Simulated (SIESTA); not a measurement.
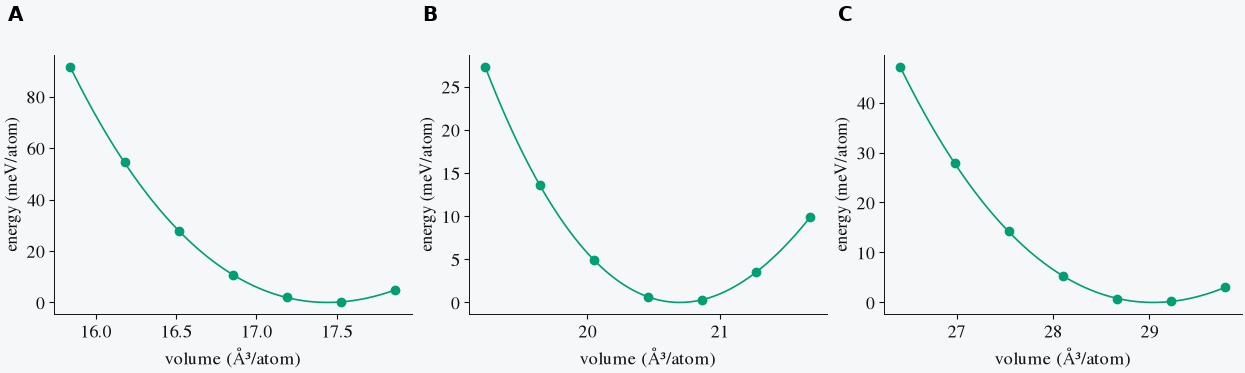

Each panel shows the energy against volume for one of these solids: Au, Fm-3m (No. 225); CdSe, P6_3mc (No. 186); P, Cmce (No. 64).

Calculation (SIESTA 5.4.2): DFT in numerical atomic orbitals with pseudopotentials, no spin polarisation; energies at scaled volumes of the given cell, shape and fractions fixed, counted from the fit's minimum, third-order Birch-Murnaghan fit. Level: PBE with D4.

> Which panel belongs to which solid?

A is Au (energy from 0.29 meV/atom to 91.38 meV/atom, V0 17.44 Å³/atom, B0 161 GPa); B is P (energy from 0.31 meV/atom to 27.25 meV/atom, V0 20.7 Å³/atom, B0 73.4 GPa); C is CdSe (energy from 0.32 meV/atom to 47.06 meV/atom, V0 29.04 Å³/atom, B0 52.9 GPa).

For Au, limits of the calculation: short basis over semicore shells; spin-orbit coupling left out, heavy elements.

For CdSe, limits of the calculation: the atomic fractions, and in a volume scan the shape, are frozen while scaling, which makes layered, chain and framework solids too stiff.

For P, limits of the calculation: the atomic fractions, and in a volume scan the shape, are frozen while scaling, which makes layered, chain and framework solids too stiff.

Cost: 3 timed runs behind this (PBE+D4 equation of state) took 97 s to 11 min of wall time each, on one thread of Arm Neoverse V2 or Intel Xeon Platinum 8488C (Sapphire Rapids). The hosts were shared, so the times are rough.
